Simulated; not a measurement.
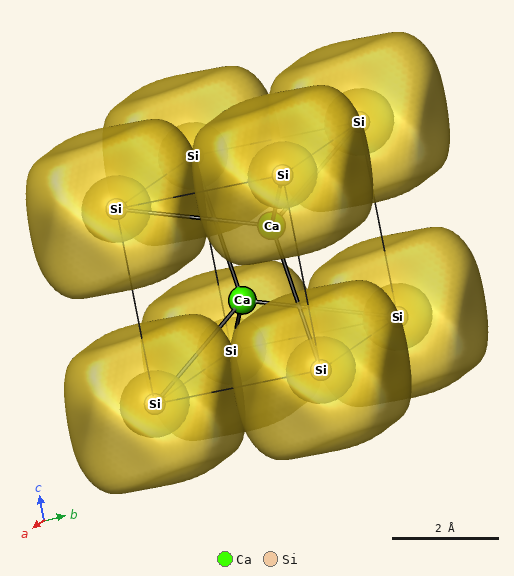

The picture shows: Ca2Si. Isosurface of the electron localisation function at 0.6 (yellow), seen slightly off an axis. Core shells and regions of very low density are left out. Sticks mark near contacts.

Space group P-1; a cell that goes back to a database of computed crystals (as listed there, or changed since), not necessarily the ambient phase; not relaxed (largest force 1.0 eV/Å).

Method: DFT LDA, scalar-relativistic, plane waves, PAW.

Core electrons are frozen (PAW), and the valence fields are smoothed inside the atomic spheres.

> What do the ELF domains correspond to?

The surface consists of one region wrapped around Si (its valence shell), counted in one cell of 3 atoms. Regions shared between cells count once. Along the contacts the grid gives the following. Ca–Si (2.92 Å): the ELF peaks at about 0.85 in the valence shell of Si, 1.0 Å from its nucleus, and is about 0.45 at the midpoint. Ca–Si (2.97 Å): the ELF peaks at about 0.85 in the valence shell of Si, 1.0 Å from its nucleus, and is about 0.45 at the midpoint.

Timing: the LDA single point behind this (3 atoms in its input) took 42 s of wall time on one thread of Arm Neoverse N1, with a peak memory of 0.51 GiB. Command: `dft run input.yaml --threads 1 --pin off --max-ram 2048MiB --backend cpu --events-out ev --progress --plain --runs-dir out`. The host was shared with other jobs. The program was a development build.
